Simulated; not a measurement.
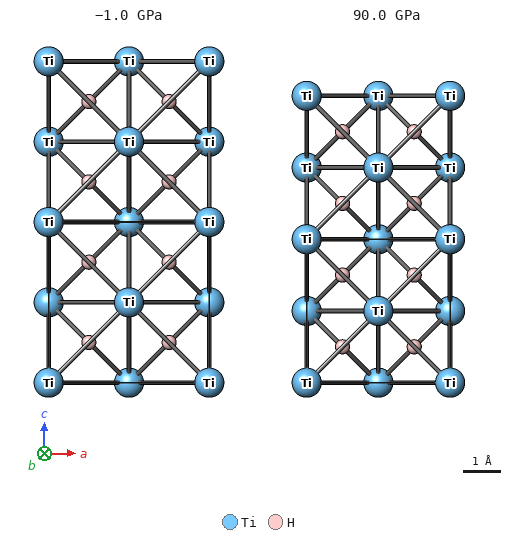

Crystalline TiH$_{2}$ (set up in Fm-3m), relaxed (cell and atoms) at several target pressures. The picture shows the first and the last member. The picture is a ball-and-stick view of the conventional cell (4 times the calculation's cell), repeated 1 × 1 × 2 with one cell outlined, seen along the b axis. Lengths and directions refer to the drawn axes.

Computed with an electronic-structure code: DFT PBE, scalar-relativistic, plane waves, PAW. Settings: plane-wave cutoff 420 eV; k-point mesh 16 × 16 × 16 at −1.0 to 12.0, 18 × 18 × 18 at 25.0 to 90.0 GPa; occupations gaussian; smearing width 0.1 eV; no spin polarisation; cell and atoms relaxed; force threshold 0.008 eV/Å.

```csv
pressure (GPa),volume (Å³/atom),a (Å)
−1.0,7.261,4.433
0.0,7.209,4.423
1.0,?,?
4.0,7.016,4.383
12.0,6.696,4.315
25.0,6.293,4.227
50.0,5.743,4.100
90.0,5.167,3.958
```

### Estimate the missing row from the others, and compare with the calculation.

Murnaghan's form V = V₀(1 + B′P/B₀)^(−1/B′), with V₀ = 7.209 Å³ from the row at zero pressure, fits the other rows with B₀ = 144 GPa and B′ = 3.48 (largest miss 0.005 Å³). At 1.0 GPa it gives 7.209 × (1 + 3.48 × 1.0/144)^(−1/3.48) = 7.160 Å³ per atom. The calculation gives 7.159 Å³/atom (a = 4.412 Å). The estimate is 0.001 Å³/atom too high. From the first member to the last: Ti–Ti 3.135 → 2.799 Å, H–Ti 1.920 → 1.714 Å.

The whole series:

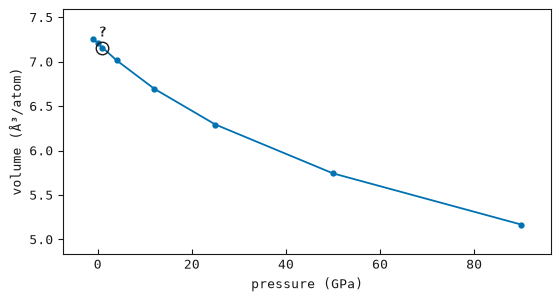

Timing: 8 of the runs behind this (inputs of 3 atoms) needed 6.6 to 13 s of wall time each (median 11 s), on one thread (processor not recorded). For example: PBE cell relaxation, 12 s. The program was a development build.
